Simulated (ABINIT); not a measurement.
**Al₂O₃: single-point calculation (part 2 of 2)**

Continued. System: Al₂O₃ (10 atoms in the cell). Method: Kohn-Sham DFT of a periodic cell, PBE, JTH PAW PBE v2.0, no spin polarisation (ABINIT 10.8.3); cutoff 625.86 eV, 7×7×7 k-mesh, fermi-dirac of 0.05 eV. The structure derives from an entry of the Crystallography Open Database.

Geometry of the input (Å; fractional positions):
```
2.3803  1.3742  4.3319
-2.3803  1.3742  4.3319
0.0000  -2.7485  4.3319
Al 0.8460  0.8546  0.8539
Al 0.6474  0.6467  0.6524
Al 0.1546  0.1516  0.1403
Al 0.3513  0.3516  0.3580
O  0.0618  0.7443  0.4408
O  0.7564  0.4499  0.0570
O  0.4539  0.0528  0.7553
O  0.9232  0.2570  0.5637
O  0.2417  0.5553  0.9530
O  0.5496  0.9541  0.2504
```

**Log, continued**
```
--- !ResultsGS
iteration_state: {dtset: 1, }
comment   : Summary of ground state results
lattice_vectors:
- [  4.4980206,   2.5969334,   8.1860416, ]
- [ -4.4980206,   2.5969334,   8.1860416, ]
- [  0.0000000,  -5.1938668,   8.1860416, ]
lattice_lengths: [   9.69472,    9.69472,    9.69472, ]
lattice_angles: [ 55.287,  55.287,  55.287, ] # degrees, (23, 13, 12)
lattice_volume:   5.7372986E+02
convergence: {deltae:  4.405E-13, res2:  5.622E-10, residm:  1.437E-04, diffor: null, }
etotal    :  -1.05943283E+02
entropy   :   0.00000000E+00
fermie    :   3.10394293E-01
cartesian_stress_tensor: # hartree/bohr^3
- [ -3.26126939E-04,  -1.20079305E-05,   2.96502381E-05, ]
- [ -1.20079305E-05,  -2.41670200E-04,   2.14897701E-05, ]
- [  2.96502381E-05,   2.14897701E-05,  -2.67298848E-04, ]
pressure_GPa:   8.1898E+00
xred      :
- [  8.4599E-01,   8.5460E-01,   8.5394E-01, Al]
- [  6.4744E-01,   6.4674E-01,   6.5242E-01, Al]
- [  1.5459E-01,   1.5157E-01,   1.4030E-01, Al]
- [  3.5126E-01,   3.5158E-01,   3.5801E-01, Al]
- [  6.1830E-02,   7.4433E-01,   4.4081E-01,  O]
- [  7.5639E-01,   4.4990E-01,   5.7024E-02,  O]
- [  4.5391E-01,   5.2817E-02,   7.5526E-01,  O]
- [  9.2325E-01,   2.5700E-01,   5.6371E-01,  O]
- [  2.4167E-01,   5.5529E-01,   9.5300E-01,  O]
- [  5.4961E-01,   9.5408E-01,   2.5041E-01,  O]
cartesian_forces: # hartree/bohr
- [  7.98234974E-03,   2.49554270E-03,   9.18649305E-03, ]
- [ -6.09392165E-03,   2.18800998E-04,  -2.81229910E-03, ]
- [ -4.79140734E-03,  -1.82978461E-02,   4.31200879E-03, ]
- [  4.57362193E-03,   5.23990786E-03,  -3.73345862E-03, ]
- [ -1.19139666E-02,   1.45623727E-03,   9.39627457E-03, ]
- [ -3.83228260E-03,  -9.78158534E-03,  -1.82207630E-02, ]
- [ -1.03342646E-02,   7.39790635E-03,  -2.22568104E-02, ]
- [  1.91672325E-02,   6.96997711E-03,   7.44569953E-03, ]
- [  3.66599247E-04,   1.45991940E-02,   9.61571908E-03, ]
- [  4.87603940E-03,  -1.02981348E-02,   7.06713619E-03, ]
force_length_stats: {min:   6.71511588E-03, max:   2.56298977E-02, mean:   1.60942656E-02, }
...

 Integrated electronic density in atomic spheres:
 ------------------------------------------------
 Atom  Sphere_radius  Integrated_density
    1        1.90363          0.89368170
    2        1.90363          0.86296674
    3        1.90363          0.87981939
    4        1.90363          0.85280981
    5        1.41465          4.67661520
    6        1.41465          4.68783310
    7        1.41465          4.70688232
    8        1.41465          4.67822038
    9        1.41465          4.68528438
   10        1.41465          4.68276094

================================================================================

 ----iterations are completed or convergence reached----

 Mean square residual over all n,k,spin=   18.711E-08; max=  14.368E-05
 reduced coordinates (array xred) for   10 atoms
       0.845987000000      0.854596000000      0.853941000000
       0.647435000000      0.646744000000      0.652419000000
       0.154592000000      0.151570000000      0.140304000000
       0.351258000000      0.351579000000      0.358014000000
       0.061830000000      0.744325000000      0.440812000000
       0.756388000000      0.449899000000      0.057024000000
       0.453914000000      0.052817000000      0.755261000000
       0.923246000000      0.256997000000      0.563707000000
       0.241674000000      0.555287000000      0.952998000000
       0.549610000000      0.954084000000      0.250408000000
 rms dE/dt=  1.0284E-01; max dE/dt=  2.2065E-01; dE/dt below (all hartree)
    1      -0.117554536099     -0.045743794516     -0.062205807868
    2       0.049895981069     -0.004923994945      0.024191710703
    3       0.033803863523     -0.009298640002     -0.130301169142
    4      -0.003585679789      0.037560005926      0.057811321167
    5      -0.027078768502     -0.134256108584     -0.069321102095
    6       0.191827746398      0.157353568496      0.098385362973
    7       0.209499051452      0.116532775525      0.220652606760
    8      -0.165233969134      0.007196438489     -0.024715983311
    9      -0.118244772031     -0.114945635740     -0.002854717235
   10      -0.053008816177     -0.009142570389     -0.111305321680

 cartesian coordinates (angstrom) at end:
    1     -0.02049157223591    -0.01003056304143    11.06585735743399
    2      0.00164475274887    -0.01464800263446     8.43240298398695
    3      0.00719311549506     0.03511727726425     1.93403118191261
    4     -0.00076406024947    -0.01812757317738     4.59546508214102
    5     -1.62450872263329    -0.10371236593144     5.40169477813768
    6      0.72952044174852     1.50099631407448     5.47249480689055
    7      0.95471113359372    -1.37944771350210     5.46678107476102
    8      1.58583918115987     0.07259961807244     7.55455886830462
    9     -0.74647734273686    -1.52407801519449     7.58058905508730
   10     -0.96274923783819     1.37819303417561     7.59853597867535

 cartesian forces (hartree/bohr) at end:
    1      0.00798234973609     0.00249554270358     0.00918649304910
    2     -0.00609392165416     0.00021880099774    -0.00281229909833
    3     -0.00479140733621    -0.01829784611737     0.00431200879126
    4      0.00457362192680     0.00523990785681    -0.00373345861830
    5     -0.01191396658388     0.00145623727207     0.00939627456675
    6     -0.00383228260393    -0.00978158533575    -0.01822076304780
    7     -0.01033426460007     0.00739790635305    -0.02225681044853
    8      0.01916723246633     0.00696997710779     0.00744569953040
    9      0.00036659924696     0.01459919399300     0.00961571908317
   10      0.00487603940206    -0.01029813483092     0.00706713619229
 frms,max,avg= 9.8769411E-03 2.2256810E-02   1.328E-07  1.390E-07 -4.027E-06 h/b

 cartesian forces (eV/Angstrom) at end:
    1      0.41046892702739     0.12832596538037     0.47238846576174
    2     -0.31336205070792     0.01125119967740    -0.14461423409591
    3     -0.24638407151635    -0.94091307835686     0.22173240717292
    4      0.23518509549078     0.26944689556555    -0.19198216112058
    5     -0.61264079400258     0.07488273131671     0.48317586512505
    6     -0.19706389478142    -0.50298934150173    -0.93694930754976
    7     -0.53140925194338     0.38041563992789    -1.14449120946833
    8      0.98561872188654     0.35841063338842     0.38287326392051
    9      0.01885129122678     0.75072073911707     0.49446015586360
   10      0.25073602732017    -0.52955138451483     0.36340675439077
 frms,max,avg= 5.0789273E-01 1.1444912E+00   6.827E-06  7.147E-06 -2.071E-04 e/A
 length scales=  1.000000000000  1.000000000000  1.000000000000 bohr
              =  0.529177210544  0.529177210544  0.529177210544 angstroms
 Fermi (or HOMO) energy (hartree) =   0.31039   Average Vxc (hartree)=  -0.41779
 Eigenvalues (hartree) for nkpt= 172  k points:
 kpt#   1, nband= 30, wtk=  0.00292, kpt=  0.0000  0.0000  0.0000 (reduced coord)
  -0.44675   -0.36194   -0.35395   -0.34636   -0.33865   -0.33569    0.00726    0.04296
   0.05334    0.06232    0.09786    0.09965    0.10497    0.14055    0.15381    0.20754
   0.21159    0.21266    0.21606    0.24021    0.24631    0.25591    0.26135    0.26556
   0.48855    0.59549    0.65446    0.67806    0.68029    0.69418
      occupation numbers for kpt#   1
   2.00000    2.00000    2.00000    2.00000    2.00000    2.00000    2.00000    2.00000
   2.00000    2.00000    2.00000    2.00000    2.00000    2.00000    2.00000    2.00000
   2.00000    2.00000    2.00000    2.00000    2.00000    2.00000    2.00000    2.00000
   0.00000    0.00000    0.00000    0.00000    0.00000    0.00000
 prteigrs : prtvol=0 or 1, do not print more k-points.

 Fermi (or HOMO) energy (eV) =   8.44626   Average Vxc (eV)= -11.36871
 Eigenvalues (   eV  ) for nkpt= 172  k points:
 kpt#   1, nband= 30, wtk=  0.00292, kpt=  0.0000  0.0000  0.0000 (reduced coord)
 -12.15666   -9.84894   -9.63154   -9.42504   -9.21509   -9.13465    0.19764    1.16893
   1.45143    1.69569    2.66292    2.71168    2.85646    3.82444    4.18543    5.64743
   5.75770    5.78689    5.87925    6.53644    6.70238    6.96363    7.11173    7.22613
  13.29402   16.20406   17.80886   18.45085   18.51173   18.88964
 prteigrs : prtvol=0 or 1, do not print more k-points.

--- !EnergyTerms
iteration_state     : {dtset: 1, }
comment             : Components of total free energy in Hartree
kinetic             :  5.07733789101590E+01
hartree             :  2.71762861598898E+01
xc                  : -2.26026935314791E+01
Ewald energy        : -8.79976668774916E+01
psp_core            :  1.08284357099898E+00
local_psp           : -8.33353595036287E+01
PAW spherical_terms :  8.95992921355246E+00
internal            : -1.05943282057999E+02
'-kT*entropy'       : -5.64213946866133E-14
total_energy        : -1.05943282057999E+02
total_energy_eV     : -2.88286356824713E+03
...

--- !EnergyTermsDC
iteration_state     : {dtset: 1, }
comment             : '"Double-counting" decomposition of free energy'
band_energy         :  1.33335998830571E+00
Ewald energy        : -8.79976668774916E+01
psp_core            :  1.08284357099898E+00
xc_dc               : -2.15383216283596E+01
PAW spherical_terms :  1.17650203833885E+00
internal            : -1.05943282908208E+02
'-kT*entropy'       : -5.64213946866133E-14
total_energy_dc     : -1.05943282908208E+02
total_energy_dc_eV  : -2.88286359138248E+03
...

--- !EnergyTermsWithPAWCore
iteration_state     : {dtset: 1, }
comment             : 'Components of total free energy, including PAW core contributions'
Total energy        : -1.42348455899880E+03
Total energy DC     : -1.42348455984901E+03
Total energy (eV)   : -3.87349881501063E+04
Total energy DC (eV): -3.87349881732416E+04
...

 Cartesian components of stress tensor (hartree/bohr^3)
  sigma(1 1)= -3.26126939E-04  sigma(3 2)=  2.14897701E-05
  sigma(2 2)= -2.41670200E-04  sigma(3 1)=  2.96502381E-05
  sigma(3 3)= -2.67298848E-04  sigma(2 1)= -1.20079305E-05

-Cartesian components of stress tensor (GPa)         [Pressure=  8.1898E+00 GPa]
- sigma(1 1)= -9.59498580E+00  sigma(3 2)=  6.32250865E-01
- sigma(2 2)= -7.11018275E+00  sigma(3 1)=  8.72340122E-01
- sigma(3 3)= -7.86420361E+00  sigma(2 1)= -3.53285514E-01

== END DATASET(S) ==============================================================
================================================================================

 -outvars: echo values of variables after computation  --------
            acell      1.0000000000E+00  1.0000000000E+00  1.0000000000E+00 Bohr
           etotal     -1.0594328291E+02
            fcart      7.9823497361E-03  2.4955427036E-03  9.1864930491E-03
                      -6.0939216542E-03  2.1880099774E-04 -2.8122990983E-03
                      -4.7914073362E-03 -1.8297846117E-02  4.3120087913E-03
                       4.5736219268E-03  5.2399078568E-03 -3.7334586183E-03
                      -1.1913966584E-02  1.4562372721E-03  9.3962745667E-03
                      -3.8322826039E-03 -9.7815853358E-03 -1.8220763048E-02
                      -1.0334264600E-02  7.3979063530E-03 -2.2256810449E-02
                       1.9167232466E-02  6.9699771078E-03  7.4456995304E-03
                       3.6659924696E-04  1.4599193993E-02  9.6157190832E-03
                       4.8760394021E-03 -1.0298134831E-02  7.0671361923E-03
            rprim      4.4980206081E+00  2.5969334089E+00  8.1860416085E+00
                      -4.4980206081E+00  2.5969334089E+00  8.1860416085E+00
                       0.0000000000E+00 -5.1938668179E+00  8.1860416085E+00
           strten     -3.2612693879E-04 -2.4167019950E-04 -2.6729884775E-04
                       2.1489770102E-05  2.9650238090E-05 -1.2007930545E-05
           xangst     -2.0491572236E-02 -1.0030563041E-02  1.1065857357E+01
                       1.6447527489E-03 -1.4648002634E-02  8.4324029840E+00
                       7.1931154951E-03  3.5117277264E-02  1.9340311819E+00
                      -7.6406024947E-04 -1.8127573177E-02  4.5954650821E+00
                      -1.6245087226E+00 -1.0371236593E-01  5.4016947781E+00
                       7.2952044175E-01  1.5009963141E+00  5.4724948069E+00
                       9.5471113359E-01 -1.3794477135E+00  5.4667810748E+00
                       1.5858391812E+00  7.2599618072E-02  7.5545588683E+00
                      -7.4647734274E-01 -1.5240780152E+00  7.5805890551E+00
                      -9.6274923784E-01  1.3781930342E+00  7.5985359787E+00
             xred      8.4598700000E-01  8.5459600000E-01  8.5394100000E-01
                       6.4743500000E-01  6.4674400000E-01  6.5241900000E-01
                       1.5459200000E-01  1.5157000000E-01  1.4030400000E-01
                       3.5125800000E-01  3.5157900000E-01  3.5801400000E-01
                       6.1830000000E-02  7.4432500000E-01  4.4081200000E-01
                       7.5638800000E-01  4.4989900000E-01  5.7024000000E-02
                       4.5391400000E-01  5.2817000000E-02  7.5526100000E-01
                       9.2324600000E-01  2.5699700000E-01  5.6370700000E-01
                       2.4167400000E-01  5.5528700000E-01  9.5299800000E-01
                       5.4961000000E-01  9.5408400000E-01  2.5040800000E-01
 Calculation completed.
```

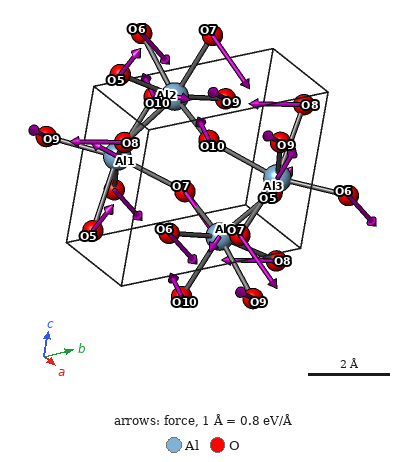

Forces on the atoms as pink arrows (ball-and-stick view of the reduced cell, seen slightly off an axis; bonded neighbours outside the cell are drawn too; atoms are numbered from 1 in the order of the input). The largest act on O7 (1.32 eV/Å); O8 (1.12 eV/Å); O6 (1.08 eV/Å); Al3 (1.00 eV/Å), among others. The geometry is not a stationary point of this energy.

**Key numbers**

| quantity | value |
| --- | --- |
| outcome | converged |
| space group (tolerance 0.01 Å) | P1 (1) |
| electrons treated | 48 |
| free energy | −2882.8636 eV |
| Fermi energy | 8.446 eV |
| gap on the k-point mesh | 6.07 eV |
| pressure | 8.19 GPa |
| largest force (length of the vector) | 1.318 eV/Å |
| hardware | 4 threads of Arm Neoverse N1, 24 GiB of memory available, shared host |

**Remarks**

The cell is under a pressure of 8.2 GPa at this level, so it is not at its equilibrium volume.
